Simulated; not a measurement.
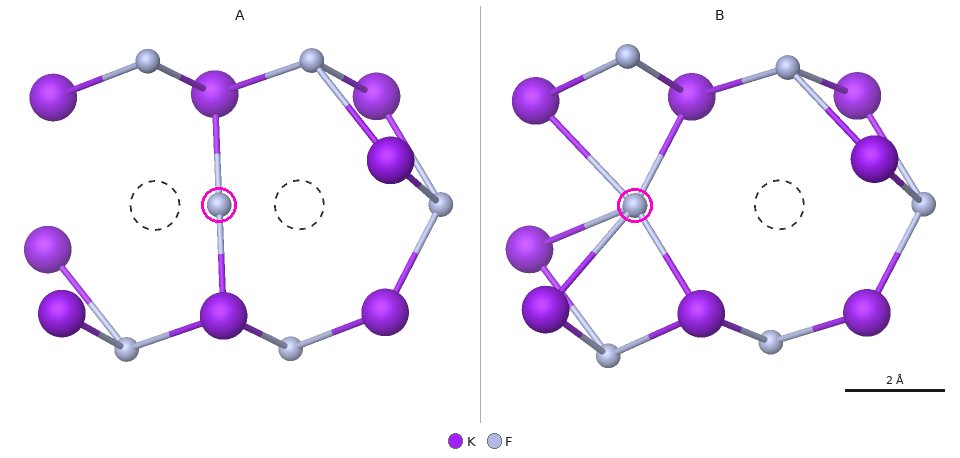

A vacancy jump of fluorine in KF (Pm-3m phase), in a cell of charge +1 (on a uniform background) with 23 atoms, whose images lie 8.0 Å apart. One frame is the relaxed vacancy; in the other the neighbouring F atom (ringed) was set half-way along its jump of 3.26 Å and all atoms were relaxed in the symmetry of that start. Dashed circles mark empty sites. A ball-and-stick model of the slice 3.8 Å thick through the jump, out to 4.8 Å from its middle, seen across the jump.

Method: DFT PBE, scalar-relativistic, plane waves, PAW. Settings: plane-wave cutoff 420 eV; k-point mesh 4 × 4 × 4; occupations gaussian; smearing width 0.05 eV; no spin polarisation; atoms relaxed in a fixed cell; force threshold 0.02 eV/Å.

What does the half-way point cost?

Answer. Frame A is the half-way start after relaxation. It lies 0.21 eV above the relaxed vacancy. The atom stays half-way, on the straight line. The symmetry of the start was kept and can hold it there, so for a path with one hump at the middle this is the barrier or an upper bound to it. There it has 4 K as nearest neighbours, the closest at 2.46 Å. The gap on the mesh is 5.66 eV with the relaxed vacancy and 5.85 eV half-way.

Limits of the set-up: the periodic images lie only 8.0 Å apart, so the values are limited by the cell's size; the cell is charged, on a uniform background, and energies carry no finite-size correction.

Of two of the runs behind this (PBE relaxation; inputs of 23 atoms), the shorter took 2.1 min of wall time and the longer 2.7 min, on 4 threads of Arm Neoverse V2. Launch command: `dft run input.yaml --threads 4 --pin off --max-ram 9216MiB --backend cpu --events-out ev --progress --plain --runs-dir out`. The hosts were shared, so the times are rough. The program was a development build.
